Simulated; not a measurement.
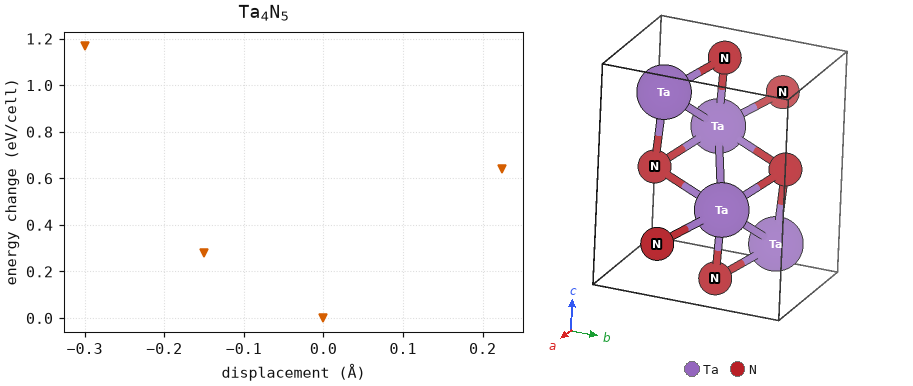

The picture above shows the energy change against displacement for Ta₄N₅, space group I4/m (No. 87). The cell is drawn beside the plot.

The given structure:
```xyz
9
Lattice="-3.4128 3.4128 2.1269 3.4128 -3.4128 2.1269 3.4128 3.4128 -2.1269" Properties=species:S:1:pos:R:3 pbc="T T T"
Ta    0.7158    1.9411    2.1269
Ta    1.9411   -0.7158    2.1269
Ta    1.4717    4.1286    0.0000
Ta    2.6970    1.4717    0.0000
N     0.0000    0.0000    2.1269
N    -1.3247    2.7860    2.1269
N     2.7860    1.3247    2.1269
N     0.6268    2.0881    0.0000
N     4.7375    0.6268    0.0000
```

How it was computed, with an electronic-structure code: one atom of a crystal moved along a line, all else fixed, by plane-wave density functional theory with PAW datasets, free energies less that of the undisturbed cell; scalar-relativistic. Level: PBEsol, no spin polarisation.

- wave cutoff: 420 eV
- k mesh: 12×12×12
- occupations: Gaussian
- smearing width: 0.15 eV
- k shift: (0, 0, 0) (mesh steps)
- start: relaxed
- moved atom: 5
- direction: (0.7071, −0.7071, 0) (Cartesian unit vector)

Question: Does the undistorted structure sit at the bottom of the curve?

Answer: Yes: the energy rises on both sides of the starting structure, which is therefore a minimum along this path.

Limits of the calculation: no spin polarisation, a magnetic state may lie lower.

Time and hardware: 4 of the runs behind this (PBEsol single point; inputs of 9 atoms) took 1.7 to 1.8 min of wall time each, on 2 threads of AMD EPYC (Zen 3) or Arm Neoverse V2. Launch command: `dft run input.yaml --threads 2 --pin off --max-ram 5120MiB --backend cpu --events-out ev --progress --plain --runs-dir out`. The hosts were shared, and the program was a development build.
